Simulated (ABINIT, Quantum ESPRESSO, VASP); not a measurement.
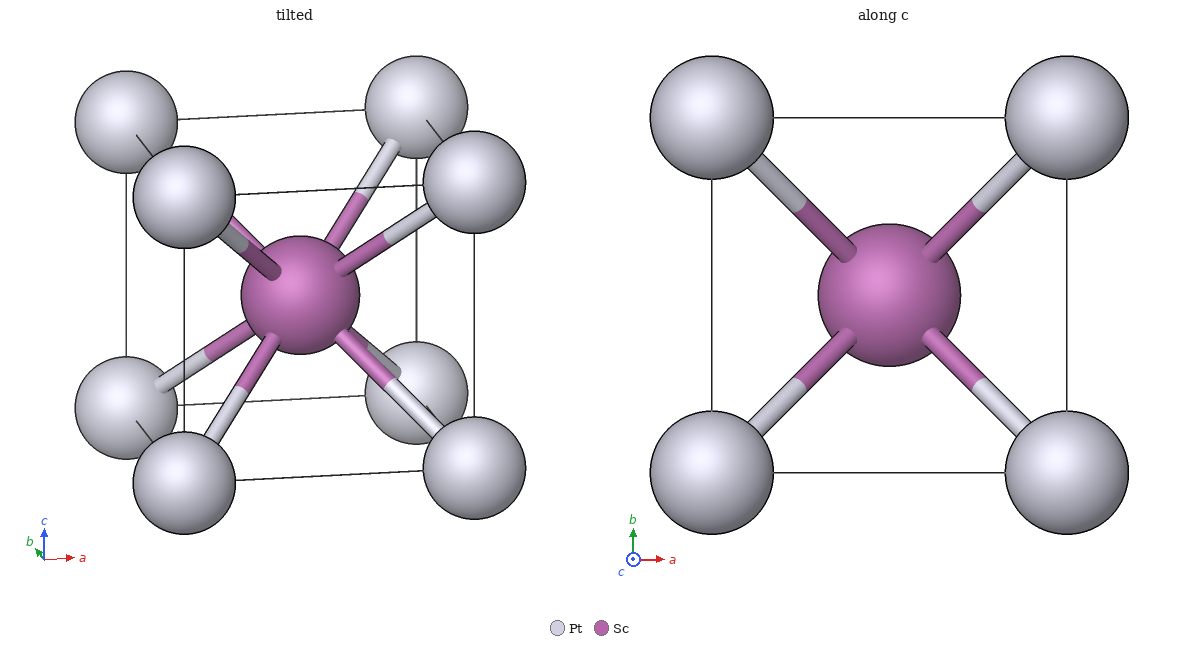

ScPt, caesium chloride (CsCl, B2) type, space group Pm-3m (No. 221), a = 3.270 Å, b = 3.270 Å, c = 3.270 Å, α = 90.00°, β = 90.00°, γ = 90.00° (17.48 Å³/atom). Structure drawing (ball-and-stick), viewed slightly off an axis and along the c axis. The wireframe shows the conventional unit cell. The cell is a structure as deposited in the Crystallography Open Database.

The cell was scaled uniformly, at fixed shape and fractional positions, in three programs or potential sets. Alike in all runs: functional PBE; k mesh 8 × 8 × 8 on the run's cell of 2 atoms; occupations fermi-dirac, width 0.05 eV; no spin polarisation; no spin-orbit coupling.

Energies from Quantum ESPRESSO (SSSP 1.3 efficiency):

| volume (Å³/atom) | E − E(lowest point) (meV/atom) |
| --- | --- |
| 16.434 | 69.36 |
| 16.784 | 40.49 |
| 17.133 | 19.86 |
| 17.483 | 6.68 |
| 17.833 | 0.28 |
| 18.182 | 0.00 |
| 18.532 | 5.24 |

Q: What equilibrium volume and bulk modulus do these points give?

A: V0 = 18.02 Å³/atom (a0 = 3.303 Å), B0 = 137 GPa and B0′ = 4.1. V0 lies 3.1 % above the volume of the cell as given.

The same fit in all programs:

```tsv
program	V0 (Å³/atom)	a0 (Å)	B0 (GPa)	B0′
Quantum ESPRESSO (SSSP 1.3 efficiency)	18.02	3.303	137	4.1
VASP (PBE potentials, release 64 Pt, Sc_sv)	?	?	?	?
ABINIT (JTH PAW PBE v2.0)	17.99	3.301	138	4.0
```

Q: Estimate the row of VASP (PBE potentials, release 64 Pt, Sc_sv).

A: V0 = 18.04 Å³/atom, a0 = 3.304 Å, B0 = 137 GPa and B0′ = 4.1. The other rows span 17.99 to 18.02 Å³/atom and 137 to 138 GPa.

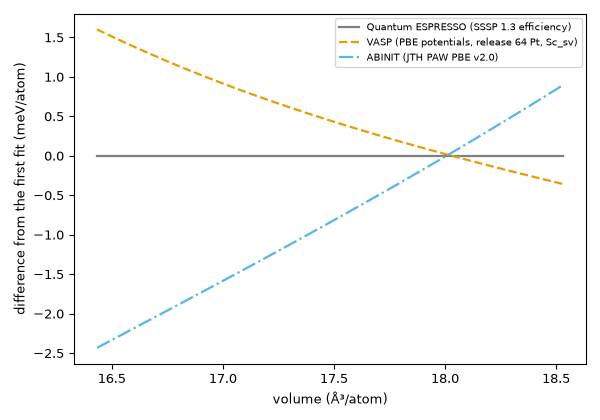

Each fitted curve, counted from its own minimum, less that of Quantum ESPRESSO (SSSP 1.3 efficiency). With one functional throughout, the spread comes from potentials, basis sets and numerical settings; B0′ is uncertain by a few tenths over so narrow a range.

Wall times with 2 atoms in the input: PBE equation of state in Quantum ESPRESSO, 2.6 min on one thread of Arm Neoverse V1. The times give a sense of scale. The hosts were shared with other jobs. Quantum ESPRESSO was version 7.5.
